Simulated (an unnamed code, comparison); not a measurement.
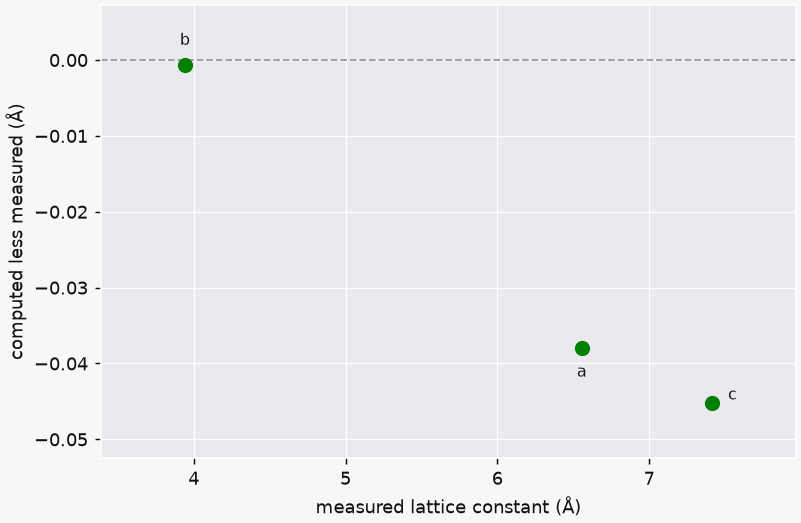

The picture above shows the comparison of calculated and measured values of the lattice constant for ZrIrSi (orthorhombic Co2Si-type), space group Pnma (No. 62). The deviations are plotted against the measured values.

Calculation (unnamed code): density functional and related methods for the ideal system with static nuclei, beside a published experiment.

- method: PBEsol
- wave cutoff: 420 eV
- k mesh: 6x10x6

The measurement: powder X-ray diffraction; bulk crystal.

### How well does the calculation follow the measurement?

The mean deviation, computed less measured, is −0.028 Å and the mean absolute deviation 0.028 Å; every computed value is too low.

### Which value is missed most?

The largest miss is that of c: 7.368 computed against 7.413 Å measured.

Note: about the measurement of a: polycrystalline sample; measurement temperature not stated; same cell length in the same Pnma setting; measured probably near room temperature, computed with static nuclei; about the measurement of b: polycrystalline sample; measurement temperature not stated; same cell length in the same Pnma setting; measured probably near room temperature, computed with static nuclei; about the measurement of c: polycrystalline sample; measurement temperature not stated; same cell length in the same Pnma setting; measured probably near room temperature, computed with static nuclei.

Notes kept with the whole set of runs made for this paper; some concern runs or levels that aren't shown here:
- Cells, moduli and phonons were computed without spin-orbit coupling.
- Plain PBE (with or without D3, U or spin-orbit coupling) is not among the levels shown.
- r2SCAN is not among the levels shown.

Timing: 4 of the runs behind this (unnamed code; inputs of 12 atoms) took 5.8 s to 4.6 min of wall time each, on 4 threads of Arm Neoverse V2 or Intel Xeon at 2.5 GHz (Skylake/Cascade Lake). Among them: PBEsol single point, 12 s; PBEsol cell relaxation, 4.6 min. Launch command: `dft run input.yaml --threads 4 --pin off --max-ram 10240MiB --backend cpu --events-out ev --progress --plain --runs-dir out`. Each time covers all that its run computed. The hosts were shared with other jobs. The unnamed code was a development build.
